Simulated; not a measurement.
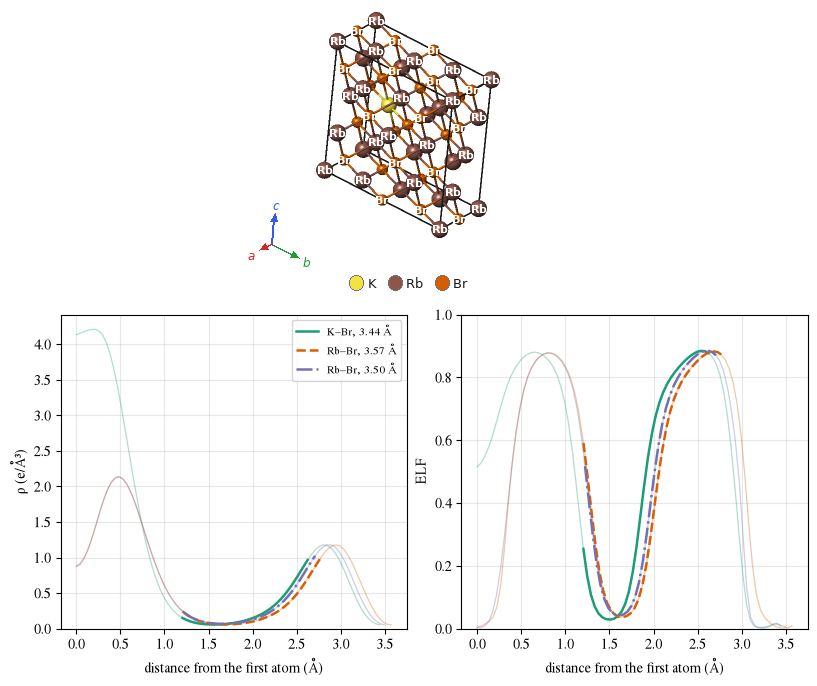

The picture shows: KRb$_{15}$Br$_{16}$ (cell charge −1, with a compensating background) (cell with a defect). Valence pseudo-density and electron localisation function along straight lines between neighbouring atoms. Thin, pale parts lie inside the atomic spheres. The structure is drawn too.

Spin-polarised.

All numbers below come from DFT PBE, scalar-relativistic, plane waves, PAW.

Core electrons are frozen (PAW), and the valence fields are smoothed inside the atomic spheres.

```cif
data_structure
_symmetry_space_group_name_H-M 'P 1'
_symmetry_Int_Tables_number 1
_cell_length_a 12.1466
_cell_length_b 12.1466
_cell_length_c 12.1466
_cell_angle_alpha 109.471
_cell_angle_beta 109.471
_cell_angle_gamma 109.471
_cell_volume 1379.58
loop_
_atom_site_label
_atom_site_type_symbol
_atom_site_fract_x
_atom_site_fract_y
_atom_site_fract_z
_atom_site_occupancy
K1 K 0.25000 0.25000 0.50000 1
Rb1 Rb 0.00082 0.49918 0.50000 1
Rb2 Rb 0.00082 0.25000 0.74918 1
Rb3 Rb 0.75000 0.75000 0.50000 1
Rb4 Rb 0.74836 0.49918 0.74918 1
Rb5 Rb 0.75000 0.25000 0.00000 1
Rb6 Rb 0.49918 0.00082 0.50000 1
Rb7 Rb 0.49918 0.74836 0.74918 1
Rb8 Rb 0.49918 0.49918 0.99836 1
Rb9 Rb 0.49918 0.25000 0.25082 1
Rb10 Rb 0.25000 0.00082 0.74918 1
Rb11 Rb 0.25000 0.75000 0.00000 1
Rb12 Rb 0.25000 0.49918 0.25082 1
Rb13 Rb 0.00082 0.00082 0.00164 1
Rb14 Rb 0.00082 0.75164 0.25082 1
Rb15 Rb 0.75164 0.00082 0.25082 1
Br1 Br 0.00463 0.00463 0.50000 1
Br2 Br 0.75000 0.25000 0.50000 1
Br3 Br 0.75000 0.00000 0.75000 1
Br4 Br 0.49537 0.49537 0.50000 1
Br5 Br 0.49537 0.25000 0.74537 1
Br6 Br 0.50000 0.00000 0.00000 1
Br7 Br 0.25000 0.75000 0.50000 1
Br8 Br 0.25000 0.49537 0.74537 1
Br9 Br 0.25000 0.25000 0.00000 1
Br10 Br 0.25000 0.00463 0.25463 1
Br11 Br 0.00000 0.75000 0.75000 1
Br12 Br 0.00000 0.50000 0.00000 1
Br13 Br 0.00463 0.25000 0.25463 1
Br14 Br 0.75000 0.75000 0.00000 1
Br15 Br 0.75000 0.50000 0.25000 1
Br16 Br 0.50000 0.75000 0.25000 1
```

**Compare the contacts.**

K–Br (3.44 Å): ρ at the midpoint is about 0.07 e/Å³, with its minimum of 0.06 e/Å³ about 1.5 Å from K; the ELF is about 0.10 at the midpoint; no localised pair shows between them.
Rb–Br (3.57 Å): the density is about 0.06 e/Å³ at the midpoint; the ELF is about 0.05 at the midpoint: no localised pair shows between them.
Rb–Br (3.50 Å): ρ at the midpoint is about 0.07 e/Å³; the ELF is about 0.05 at the midpoint (no localised pair shows between them).

Run time: the PBE relaxation behind this (32 atoms in its input) took 68 s (wall time) on 4 threads of Arm Neoverse V1, with a peak memory of 3.8 GiB. The command was `dft run input.yaml --threads 4 --pin off --max-ram 6144MiB --backend cpu --events-out ev --progress --plain --runs-dir out`. The host was shared, so the time is rough. The program was a development build.
